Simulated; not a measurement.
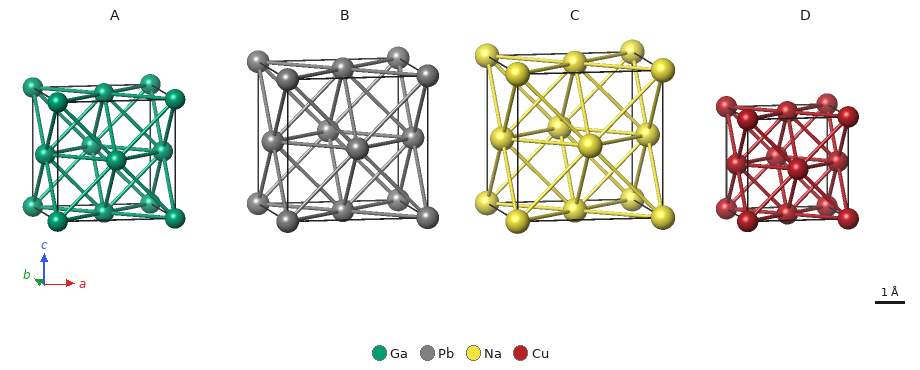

One structure type (space group Fm-3m for the parent) with different elements on its sites, each relaxed in cell and atoms to zero pressure (within 0.1 GPa). The picture is a ball-and-stick view of the conventional cell (4 times the calculation's cell), seen slightly off an axis. Lengths and directions refer to the drawn axes.

Computed with DFT PBE+D3(BJ), scalar-relativistic, plane waves, PAW. (plane-wave cutoff 420 eV; occupations gaussian; smearing width 0.1 eV; no spin polarisation) The k-mesh is chosen for each cell (18×18×18, 14×14×14, 20×20×20).

Q: Give the formulas, and rank the crystals by volume per atom, smallest first.

A: D = Cu (11.3 Å³), A = Ga (18.0 Å³), B = Pb (30.5 Å³), C = Na (34.1 Å³).

Time and hardware: 4 of the runs behind this (PBE+D3(BJ) cell relaxation) took 6.4 to 19 s of wall time each, on one thread (processor not recorded). The program was a development build.
